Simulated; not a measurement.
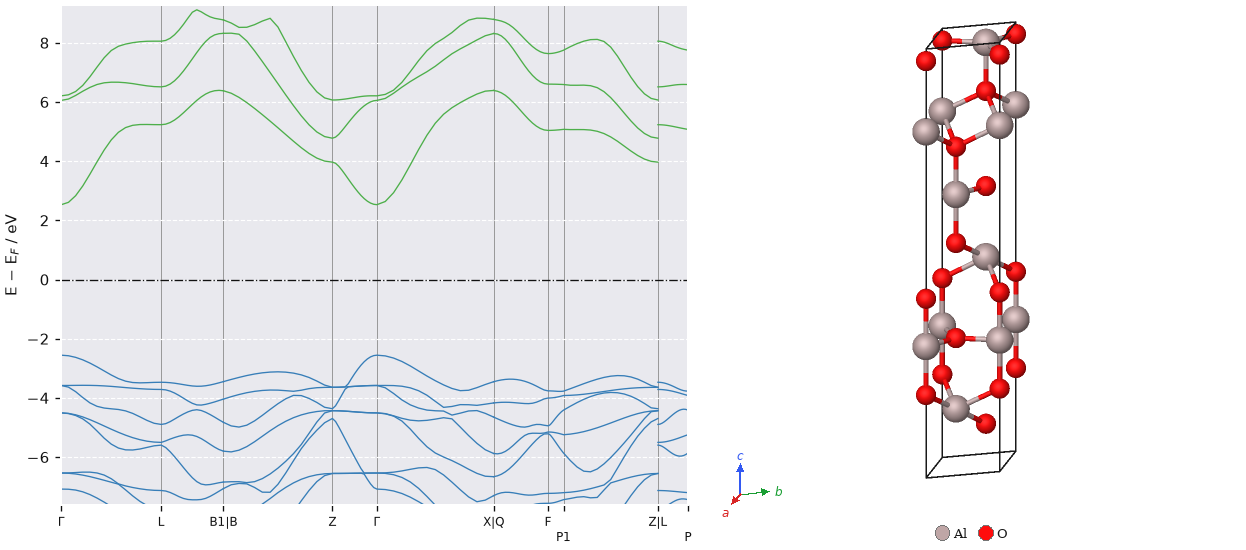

Band structure, beside the structure. Energies are counted from the Fermi level.

This input was run:

```yaml
crystal:
  lattice:
    - [1.500843248, 0.8665122532, 5.76671378]
    - [-1.500843248, 0.8665122532, 5.76671378]
    - [0.0, -1.7330245065, 5.76671378]
  atoms:
    - { symbol: Al, position: [0.30673961, 0.30673961, 0.30673961] }
    - { symbol: Al, position: [0.80706128, 0.80706128, 0.80706128] }
    - { symbol: O, position: [0.19349481, 0.19349481, 0.19349481] }
    - { symbol: O, position: [0.41787587, 0.41787587, 0.41787587] }
    - { symbol: O, position: [0.97182741, 0.97182741, 0.97182741] }
hamiltonian:
  xc: r2scan
  pseudopotentials: { kind: paw }
kpoints:
  mp_grid: { grid: [10, 10, 10] }
  band_path:
    path:
      - [[0.0, 0.0, 0.0], [0.5, 0.0, 0.0], [0.5, 0.1817189146, -0.1817189146]]
      - [[0.8182810854, 0.5, 0.1817189146], [0.5, 0.5, 0.5], [0.0, 0.0, 0.0], [0.3408594573, 0.0, -0.3408594573]]
      - [[0.6591405427, 0.3408594573, 0.0], [0.5, 0.5, 0.0], [0.6591405427, 0.6591405427, 0.1817189146], [0.5, 0.5, 0.5]]
      - [[0.5, 0.0, 0.0], [0.8182810854, 0.3408594573, 0.3408594573]]
    npoints: 14
scf:
  occupations: { method: fermi_dirac, width: 0.05 }
  n_extra_bands: 12
output:
  forces: true
  stress: true
  eigenvalues: true
  fatbands: false
```

System: Al2O3, space group R3m, 5 atoms in the primitive cell.

Computed with an electronic-structure code: r2SCAN, built-in PAW, no spin polarisation, no spin-orbit coupling, 10×10×10 k mesh, 500 eV cutoff.

What does the band structure say about the gap?

Answer. The bands leave a gap. The gap along this path is 5.09 eV and direct: both edges lie at Γ.

What are the direct gaps at P1, P and Z?

Answer. The direct gaps are 8.85 eV at P1, 8.85 eV at P and 7.61 eV at Z.

The PAW data sets were made with another functional. LDA, GGA and most meta-GGA functionals understate gaps. The usual form of Al2O3 is corundum. In reduced coordinates of the cell that was run, L is (0.5, 0, 0), B1 is (0.5, 0.182, −0.182), B is (0.818, 0.5, 0.182), Z is (0.5, 0.5, 0.5), X is (0.341, 0, −0.341), Q is (0.659, 0.341, 0), F is (0.5, 0.5, 0), P1 is (0.659, 0.659, 0.182) and P is (0.818, 0.341, 0.341).

Cost: a run of the r2SCAN band structure behind this (5 atoms in its input) needed 20 s on one thread of Intel Xeon at 2.3 GHz, with a peak memory of 0.53 GiB. The command was `dft run input.yaml --threads 1 --pin off --max-ram 3584MiB --backend cpu --events-out ev --progress --plain --runs-dir out`. The host was shared, and the program was a development build.
